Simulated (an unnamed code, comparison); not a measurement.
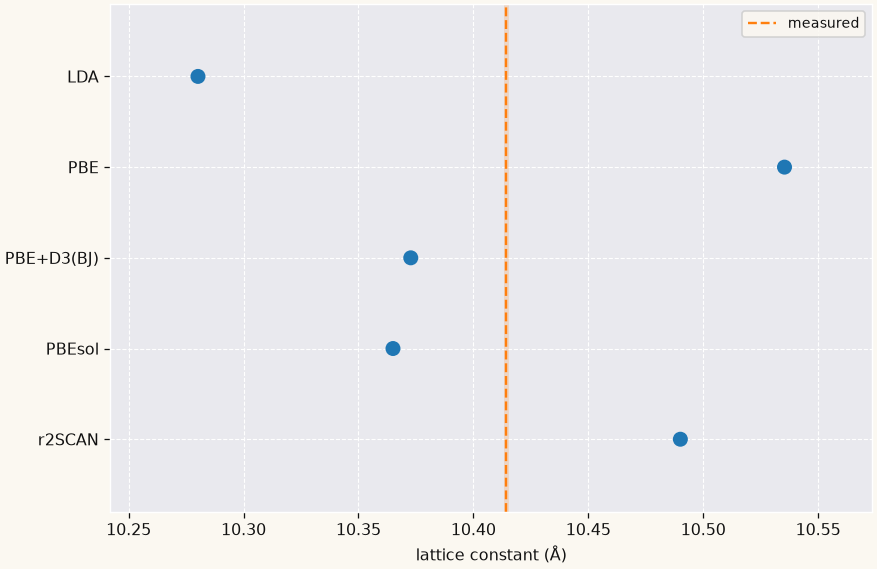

The plot gives the computed lattice constant a (F-43m, standard setting) by several levels of theory beside the measured value for GaNb₄Se₈, space group F-43m (No. 216).

Computed with the unnamed code: density functional and related methods for the ideal system with static nuclei, beside a published experiment.

measurement temperature 70 K.

The measurement: single-crystal synchrotron XRD; crystal grown by chemical vapor transport.

Settings: LDA: 420 eV, k mesh 6×6×6, own relaxed cell; PBE: 420 eV, k mesh 6×6×6, own relaxed cell; PBE+D3(BJ): 420 eV, k mesh 6×6×6, own relaxed cell; PBEsol: 420 eV, k mesh 6×6×6, own relaxed cell; r2SCAN: 500 eV, k mesh 6×6×6, own relaxed cell.

### What is the measured value?

The measured value is 10.4143 ± 0.0011 Å.

### Which level comes nearest, and how far is each from the measurement?

About equally near: PBE+D3(BJ); PBEsol. From nearest to farthest: PBE+D3(BJ) 10.37 (−0.4 %); PBEsol 10.37 (−0.5 %); r2SCAN 10.49 (+0.7 %); PBE 10.54 (+1.2 %); LDA 10.28 (−1.3 %) (values in Å).

### Do the levels err to one side?

The measurement lies within the span of the levels: LDA falls short and PBE overshoots, the usual pattern of over- and underbinding.

Caveats: about the measurement and the calculation: same cubic lattice constant of the same phase; measured at 70 K against static nuclei.

Wall-clock times with 13 atoms in the input, where recorded: PBE single point, 3.9 s; PBE+D3(BJ) cell relaxation, 69 s; LDA cell relaxation, 72 s; PBEsol cell relaxation, 77 s; PBE cell relaxation, 79 s; r2SCAN cell relaxation, 1.7 min. They ran on 4 threads of Intel Xeon Platinum 8488C (Sapphire Rapids). This isn't a like-for-like benchmark. The hosts were shared, and the unnamed code was a development build.
